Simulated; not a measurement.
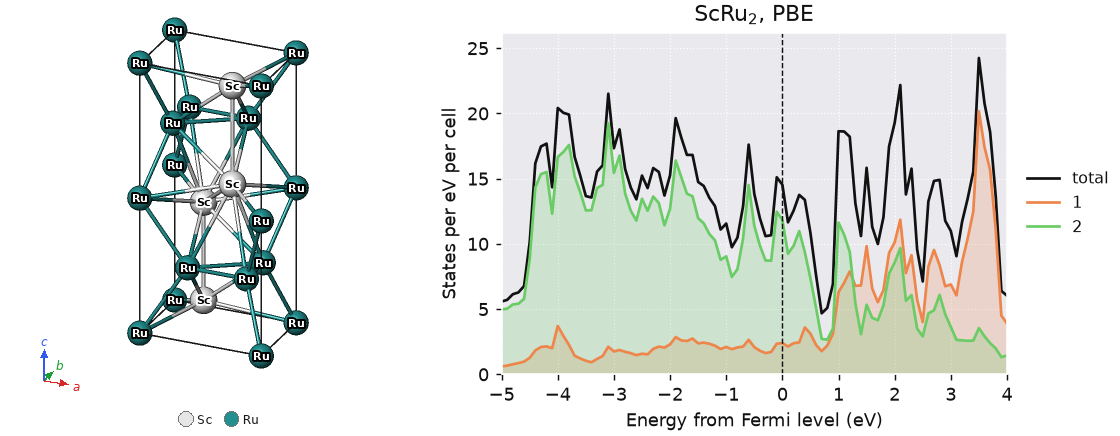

Density of states, beside the structure. Energies are counted from the Fermi level. The partial curves are projected on Löwdin-orthogonalised atomic shells.

The material is ScRu₂, space group P6_3/mmc (No. 194), 12 atoms in the cell.

Level of theory: DFT PBE, scalar-relativistic, plane waves, PAW, no spin polarisation, 12×12×6 k mesh, 420 eV cutoff.

Assign each number in the legend. The candidates: Ru, Sc.

1 is Sc; 2 is Ru.

Metal or insulator, and how many states lie at the Fermi level?

It is a metal. The density of states at the Fermi level is about 13 per eV and cell (mean within 0.25 eV), or 1.1 per atom.

The PBE single point behind this (12 atoms in its input) took 3.2 min on one thread of Intel Xeon Platinum 8488C (Sapphire Rapids), with a peak memory of 2 GiB. The host was shared, and the program was a development build.
